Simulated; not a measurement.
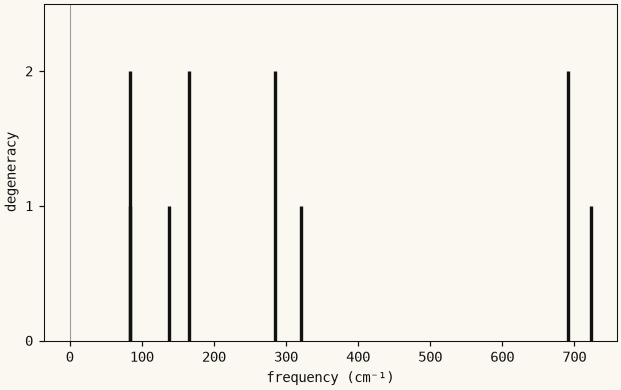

The picture above shows the zone-centre optical phonon frequencies (the three acoustic modes are left out) for CsIO₃, space group R3m (No. 160).

The given structure:
```cif
data_structure
_symmetry_space_group_name_H-M 'P 1'
_symmetry_Int_Tables_number 1
_cell_length_a 4.5843
_cell_length_b 4.5843
_cell_length_c 4.5843
_cell_angle_alpha 89.965
_cell_angle_beta 89.965
_cell_angle_gamma 89.965
_cell_volume 96.34
loop_
_atom_site_label
_atom_site_type_symbol
_atom_site_fract_x
_atom_site_fract_y
_atom_site_fract_z
_atom_site_occupancy
Cs1 Cs 0.30654 0.30654 0.30654 1
I1 I 0.78873 0.78873 0.78873 1
O1 O 0.82457 0.39279 0.82457 1
O2 O 0.82457 0.82457 0.39279 1
O3 O 0.39279 0.82457 0.82457 1
```

Calculation: harmonic phonon frequencies at the zone centre with atoms at rest in the given cell, without the long-range term of polar modes, the three translations left out, imaginary frequencies are negative; plane waves with PAW datasets, Γ-centred k mesh. Level: PBEsol, no spin polarisation.

wave cutoff 420 eV; k mesh 6×6×6; occupations fixed; volume relative to the relaxed cell 0.98; phonon method linear response.

This calculation gives: highest mode 722.9 cm⁻¹ and lowest optical mode 83.3 cm⁻¹.

Now the cell is compressed by 4.7 % in volume, to 18.35 Å³/atom. What happens?

The highest mode falls from 722.9 to 713.8 cm⁻¹ (−1.3 %) and the lowest optical mode rises from 83.3 to 93.1 cm⁻¹ (+12 %). The shift of the highest mode amounts to a Grüneisen parameter of −0.26.

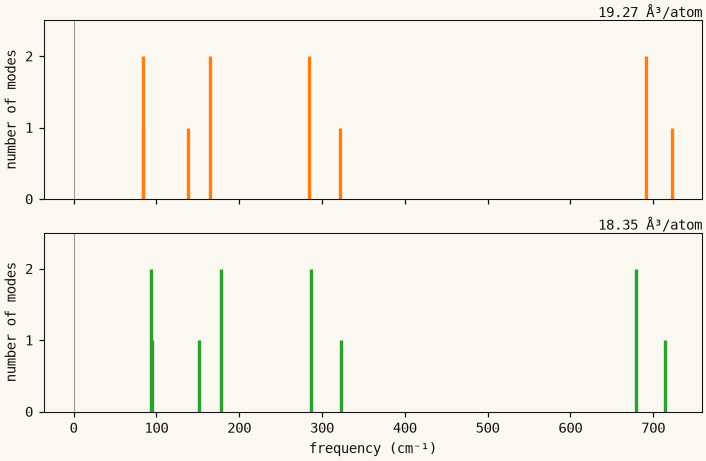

The two results together.

For 18.35 Å³/atom, limits of the calculation: response not fully shown to be converged on the k mesh.

Time and hardware: two timed runs behind this (PBEsol phonon) took 3.3 min of wall time each, on 2 threads (processor not recorded). The program was a development build.
